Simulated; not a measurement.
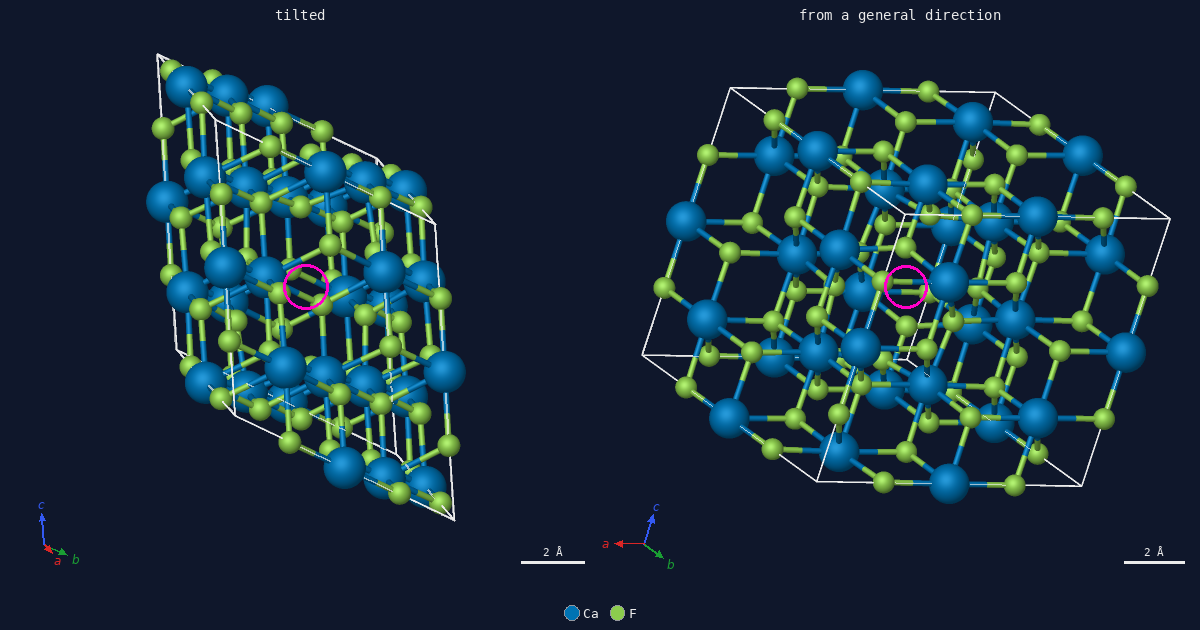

An orthographic ball-and-stick view of the structure, slightly off an axis and from a general direction. The frame is the supercell; atoms at its boundary are shown with their periodic copies. The host is CaF2, in a cell of 48 sites, and the cell carries a charge of -1. A ring marks the defect's site.

### Describe the defect.

A calcium vacancy. Around the empty site lie eight F at about 2.6 Å.

Level of theory and settings: DFT PBE, scalar-relativistic, plane waves, PAW, wavefunction cutoff 420 eV, the zone sampled with 2×2×2 points, Gaussian smearing of 0.01 eV, collinear spins.

### Is the defect magnetic?

Yes, a net moment of 1.0 μB per cell in this solution, though bands are partly filled on the k-mesh, so it needn't be a moment of the defect.

The atoms were relaxed in the host's cell with the program, DFT PBE, scalar-relativistic, plane waves, PAW.

Cost: the PBE relaxation behind this (47 atoms in its input) took 33 s of wall time on 4 threads of Intel Xeon Platinum 8375C (Ice Lake), with a peak memory of 2.5 GiB. The machine was shared, and the program was a development build.
